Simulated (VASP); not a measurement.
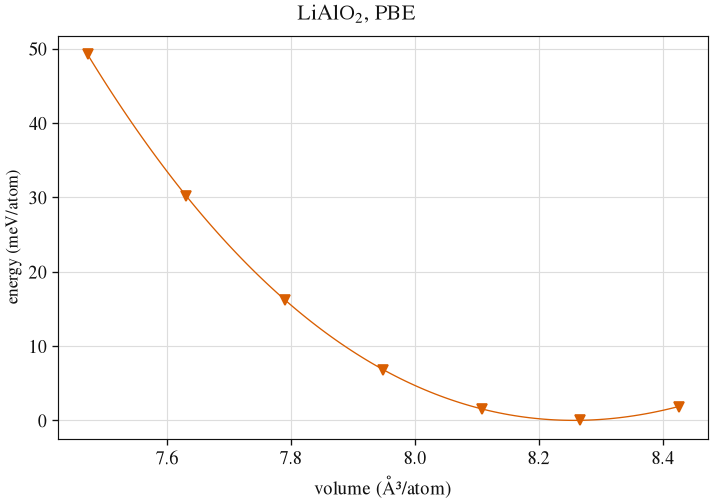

Plotted: energy against volume for LiAlO₂, space group R-3m (No. 166).

The given structure:
```cif
data_structure
_symmetry_space_group_name_H-M 'P 1'
_symmetry_Int_Tables_number 1
_cell_length_a 4.9743
_cell_length_b 4.9743
_cell_length_c 4.9743
_cell_angle_alpha 32.612
_cell_angle_beta 32.612
_cell_angle_gamma 32.612
_cell_volume 31.80
loop_
_atom_site_label
_atom_site_type_symbol
_atom_site_fract_x
_atom_site_fract_y
_atom_site_fract_z
_atom_site_occupancy
Al1 Al 0.50000 0.50000 0.50000 1
O1 O 0.76139 0.76139 0.76139 1
O2 O 0.23861 0.23861 0.23861 1
Li1 Li 0.00000 0.00000 0.00000 1
```

Computed with VASP 6.6.1: plane-wave DFT, no spin polarisation; energies at scaled volumes of the given cell, shape and fractions fixed, counted from the fit's minimum, third-order Birch-Murnaghan fit. Level: PBE.

- k mesh: 11×11×11
- occupations: Fermi–Dirac
- smearing width: 0.05 eV
- potentials: VASP PAW PBE potentials, recommended
- wave cutoff: 520 eV

From this curve and the settings, what does the calculation give for the pressure at the same points?

The pressure falls from 21.55 GPa at volume 7.4719 Å³/atom to −3.73 GPa at 8.4258 Å³/atom, and changes sign near 8.25 Å³/atom.

| volume (Å³/atom) | pressure (GPa) |
| --- | --- |
| 7.4719 | 21.55 |
| 7.6309 | 16.23 |
| 7.7899 | 11.41 |
| 7.9489 | 7.05 |
| 8.1079 | 3.10 |
| 8.2668 | −0.48 |
| 8.4258 | −3.73 |

Limits of the calculation: the atomic fractions, and in a volume scan the shape, are frozen while scaling, which makes layered, chain and framework solids too stiff.

Wall time of the runs with 4 atoms in the input: PBE equation of state (7 runs), 1.7 to 17 min each; PBE single point, 3 min. They ran on one MPI rank of Intel Xeon Platinum 8488C (Sapphire Rapids). Launch command: `mpirun -np 1 vasp_std > vasp.out`. This isn't a like-for-like benchmark. The hosts were shared, so the times are rough.
